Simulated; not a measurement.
# A series of single points on MgO₂

System: MgO₂ (R-3m, 3 atoms in the cell).
Method: DFT r2SCAN, scalar-relativistic, plane waves, PAW, no spin polarisation.

The 5 runs differ only in the geometry, by a strain of the cell at fixed fractional positions. Against run 3, the strain is εzz = η. The structure derives from a Materials Project entry.

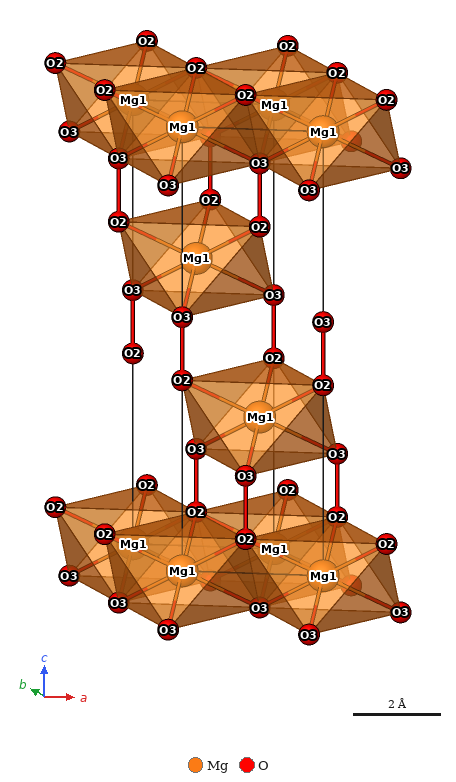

Figure 1. The structure of run 3 (polyhedral view of the cell 3 times as large as that of the calculation, set on its symmetry axes, seen slightly off an axis; polyhedra are completed across the faces of the cell; atoms are numbered from 1 in the order of the input).

## Input of run 3
```yaml
crystal:
  lattice:
    - [1.6529038465, 0.9543044807, 3.4939788749]
    - [-1.6529038465, 0.9543044807, 3.4939788749]
    - [0.0, -1.9086089614, 3.4939788749]
  atoms:
    - { symbol: Mg, position: [0.0, 0.0, 0.0] }
    - { symbol: O, position: [0.428786, 0.428786, 0.428786] }
    - { symbol: O, position: [0.571214, 0.571214, 0.571214] }
basis:
  ecutwfc: 500
kpoints:
  mp_grid: { grid: [12, 12, 12] }
hamiltonian:
  xc: r2scan
scf:
  occupations: { method: gaussian, width: 0.05 }
output:
  forces: true
  stress: true
  eigenvalues: true
```

Command:
```bash
dft run input.yaml --threads 1 --pin off --max-ram 2560MiB --backend cpu --events-out ev --progress --plain --runs-dir out
```

Lattice vectors (Å) and fractional positions of run 3:
```
   1.652904    0.954304    3.493979
  -1.652904    0.954304    3.493979
   0.000000   -1.908609    3.493979
Mg  0.000000  0.000000  0.000000
O   0.428786  0.428786  0.428786
O   0.571214  0.571214  0.571214
```

Run 4 differs from it as follows:
```diff
-    - [1.6529038465, 0.9543044807, 3.4939788749]
-    - [-1.6529038465, 0.9543044807, 3.4939788749]
-    - [0.0, -1.9086089614, 3.4939788749]
+    - [1.6529038465, 0.9543044807, 3.546388558]
+    - [-1.6529038465, 0.9543044807, 3.546388558]
+    - [0.0, -1.9086089614, 3.546388558]
```

## Results, with one run withheld

| run | strain parameter η (%) | free energy per atom, from the lowest run given (meV) | pressure (GPa) | gap on the mesh (eV) |
| --- | --- | --- | --- | --- |
| 1 | −3.0000 | 4.29 | −5.22 | 3.57 |
| 2 | −1.5000 | 0.00 | −7.95 | 3.32 |
| 3 | 0.0000 | 3.59 | −10.37 | 3.01 |
| 4 | 1.5000 | ? | ? | ? |
| 5 | 3.0000 | 31.37 | −14.42 | 2.43 |

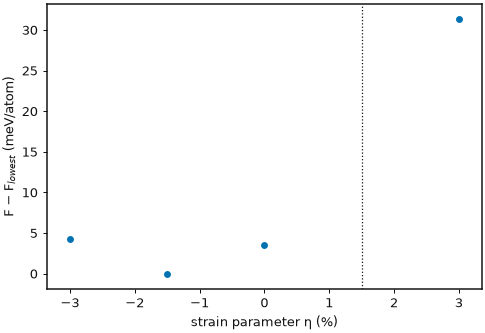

Figure 2. Free energy per atom of the runs given; the dotted line marks run 4.

Estimate the energy of run 4 from the others.

A quadratic polynomial in the coordinate, fitted to the 4 runs given, misses them by at most 0.22 meV per atom. With x = η + 0.3750, it reads F = 1.9494 + 3.3336 x + 1.5976 x² (meV per atom). At run 4 it gives 13.82 meV per atom, and the run itself gives 14.29. The fit has its minimum at η = −1.4183 %. The gap on the mesh goes, without turning, from 3.57 eV in run 1 to 2.43 eV in run 5; run 4 has 2.71 eV. These are gaps of this functional on this mesh, which can miss the band edges; they aren't the measured gap.

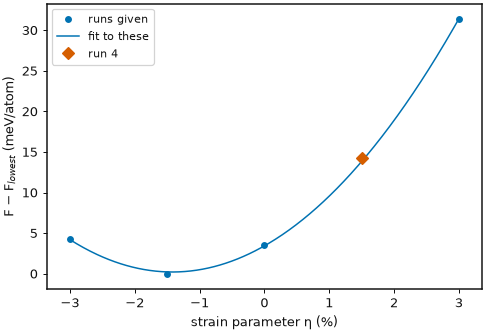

Figure 3. The fit and the withheld run.

## Output, shortened to warnings, some set-up lines, iterations and results (run 4)
```
Basis set: ecut = 500 eV, 859 PW (Γ), exchange–correlation on 120×120×120 points (64 copies of the dense FFT grid, shifted against one another)
Symmetry: 12 space group operations
k-points: 189 of 1728
Initial density: superposition of atomic densities (neutral atoms: chi_scale 0, normalization atom), corrected by the library's trained network
[...]
SCF iter   1: F=—  HF=-3063.502898 eV  |F-HF|=—  |Δ(HF+E_count)|=         —  Δρ=1.02e-2  dr2=1.19e-2  dr2_τ=1.17e-1  ethr=1.77e-3  ⟨swp⟩=5.4  Hψ=15376  notcnv=0
SCF iter   2: F=—  HF=-3063.569163 eV  |F-HF|=—  |Δ(HF+E_count)|=   6.63e-2  Δρ=4.64e-3  dr2=2.49e-3  dr2_τ=2.19e-4  ethr=5.40e-5  ⟨swp⟩=2.0  Hψ=7182  notcnv=0
SCF iter   3: F=—  HF=-3063.569522 eV  |F-HF|=—  |Δ(HF+E_count)|=   3.60e-4  Δρ=8.97e-4  dr2=1.11e-4  dr2_τ=1.37e-5  ethr=1.13e-5  ⟨swp⟩=2.8  Hψ=5056  notcnv=0
SCF iter   4: F=—  HF=-3063.569524 eV  |F-HF|=—  |Δ(HF+E_count)|=   1.14e-6  Δρ=3.45e-4  dr2=3.10e-5  dr2_τ=5.44e-6  ethr=5.05e-7  ⟨swp⟩=2.0  Hψ=4108  notcnv=0
SCF iter   5: F=—  HF=-3063.569516 eV  |F-HF|=—  |Δ(HF+E_count)|=   7.66e-6  Δρ=5.09e-5  dr2=2.95e-7  dr2_τ=6.04e-8  ethr=1.41e-7  ⟨swp⟩=2.0  Hψ=3909  notcnv=0
SCF iter   6: F=-3063.569516 eV  HF=-3063.569516 eV  |F-HF|=3.47e-9  |Δ(HF+E_count)|=   3.35e-7  Δρ=8.25e-6  dr2=1.22e-8  dr2_τ=1.80e-9  ethr=4.55e-10  ⟨swp⟩=5.2  Hψ=12335  …
SCF 1 converged in 6 iterations: F = -3063.569516 eV  dr2 = 1.22e-8
SCF converged after 6 iterations
Free energy (F): -3063.569516 eV
Harris-Foulkes:  -3063.569516 eV  (|F-HF|=3.47e-9)
Internal energy: -3063.569516 eV  (E = F + TS)
E sigma→0 (E₀):  -3063.569516 eV
Fermi energy:    6.492981 eV
--- Per-component energies (eV) ---
  E_band       = -396.547495
  E_kinetic    = 424.663823
  E_local      = -2201.943802  (includes V_loc(G=0)·N_el)
  E_nonlocal   = 190.665731
  E_hartree    = 769.930714
  E_xc         = -173.056439
  E_vxc        = -250.288049  (∫ρ·V_xc dr)
  E_paw        = -615.330174  (= ΣΔE_a)
  E_vpaw       = -116.172864  (= ΣTr[D̂ρ^β])
  E_aug_tail   = 0.002106  (compensation charges beyond the density's cutoff)
  E_vtau       = 16.666390  (kinetic-family band-sum trace: ∫τ·v_τ [+ j·A + Jᵃ·Aᵃ] dr)
  E_ewald      = -1458.411386
  E_core_change = -0.090090  (= ΣΔE_core)
  E_smearing   = -0.000000  (= −TS)
  E_closure    = 0.000000  (closes the sum)
  Σ components = -3063.569516   (vs F -3063.569516, Δ=0.00e0)
--- Forces (eV/Å), atoms counted from 1 ---
  atom   1  Mg     0.00000000     0.00000000     0.00000000
  atom   2  O     -0.00000000     0.00000000     0.26115039
  atom   3  O     -0.00000000    -0.00000000    -0.26115039
  max |Σ_I F_I| component: 5.78e-18 eV/Å
--- Stress (GPa, compression-positive) ---
      -11.995902       0.000000      -0.000000
        0.000000     -11.995902      -0.000000
        0.000000      -0.000000     -13.566756
  P = ⅓ Tr σ = -12.5195 GPa (-125.195 kbar)
```

Timing: 5 timed runs behind this (r2SCAN single point; inputs of 3 atoms) took 6 to 7.3 s of wall time each (median 6.4 s), on one thread of Intel Xeon 6975P-C (Granite Rapids). The hosts were shared with other jobs. The program was a development build.
